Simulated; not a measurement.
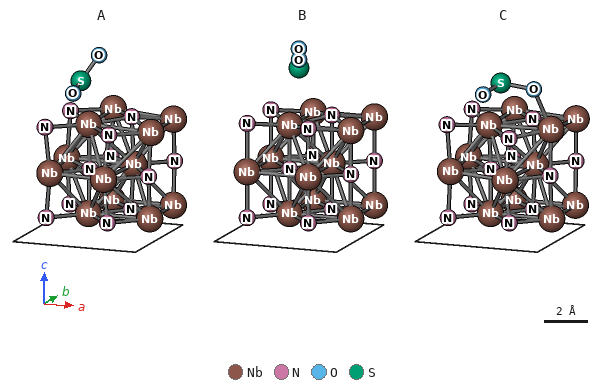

3 geometries from one constrained relaxation of a slab of composition Nb12SN12O2 (cut from the Fm-3m phase), in shuffled order. The picture is a ball-and-stick view of the cell of the calculation, outlined in the plane, without the vacuum (origin shifted), seen slightly off an axis.

Case: 1 SO2 a cell, donor, over a bridge N-Nb site. The slab is the (1 0 0) face of NbN with SO2 on it. 8 atoms are held fixed.

Method: DFT PBE+D3(BJ), scalar-relativistic, plane waves, PAW. (plane-wave cutoff 420 eV; k-point mesh 3 × 3 × 1; occupations gaussian; smearing width 0.1 eV; no spin polarisation; dipole correction; atoms relaxed in a fixed cell; force threshold 0.04 eV/Å; at most 100 steps)

> Put them in the order of the run, from the start to the converged end.

B, A, C. They are steps 0, 13, 30, at +3.744 eV per cell of the calculation, +1.081 eV per cell of the calculation relative to the last. The energy falls by 3.744 eV per cell of the calculation in 29 accepted moves (30 points after the start). The largest force component left free by the constraints goes from 8.7 to 0.03 eV/Å. The line search rejected the trial step at point 29 of the run, counted from 0. The largest move is that of an O atom, 2.76 Å at 54° to the normal (−c side). By element the largest moves are O 2.76 Å, S 0.71 Å, N 0.47 Å, Nb 0.28 Å. The cell stays as it was. Among the contacts that change: Nb–O 4.608 → 2.160 Å, Nb–O 4.069 → 2.141 Å, Nb–S 3.206 → 2.628 Å, Nb–Nb 3.101 → 3.430 Å. New near contacts form, among them: Nb–O (4.07 → 2.14 Å), Nb–O (4.61 → 2.16 Å). Among the angles between lasting bonds that change: Nb–N–Nb 82.4° → 99.9°, Nb–N–Nb 82.4° → 97.7°, Nb–N–Nb 164.8° → 178.2°. The run took 17 min on 4 threads of Arm Neoverse V2 (shared host), peak memory 2.7 GiB.

Limits of the set-up: the periodic images lie only 6.2 Å apart, so the values are limited by the cell's size.
